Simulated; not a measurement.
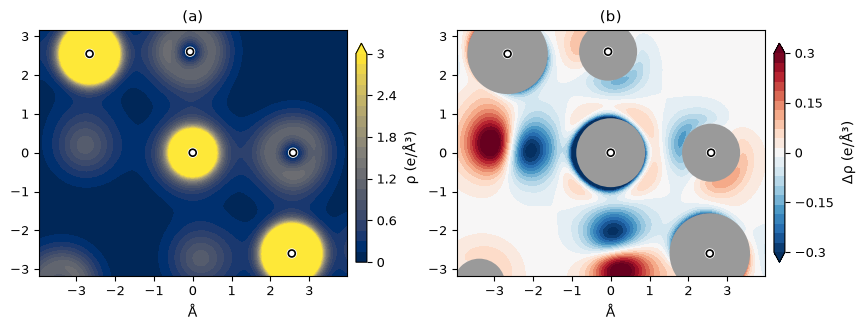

A point defect in HfS3, in a 64-site supercell (relaxed): (a) valence pseudo-density and (b) its difference from the perfect crystal, on a plane through the defect site (centre) and two of its neighbours; periodic copies of the defect may show near the edges. Circles mark nuclei; grey discs cover the cores in (b).

Host space group P2_1/m; k mesh 1×1×1 (Γ alone, too coarse to place levels well against the band edges), Gaussian smearing of 0.05 eV; spin-polarised. The host cell comes from a database of computed structures, not from a measurement. The defect started at one place with small seeded moments; other sites and spin states weren't tried.

These are results of an electronic-structure code, DFT PBE, scalar-relativistic, plane waves, PAW, not measurements.

Which defect is it: interstitial Li, Sb on a hafnium site or a sulfur vacancy?

Answer. Sb on a hafnium site: the site holds an atom whose density differs from that of its host twins. Counted by group (filled d shells left out), the cell holds 1 valence electron more than the perfect one, and a moment of 1.0 μB.

Run times: 3.1 min (neutral defect) and 15 s (perfect supercell), on 8 threads of Arm Neoverse N1, with other jobs on the host.
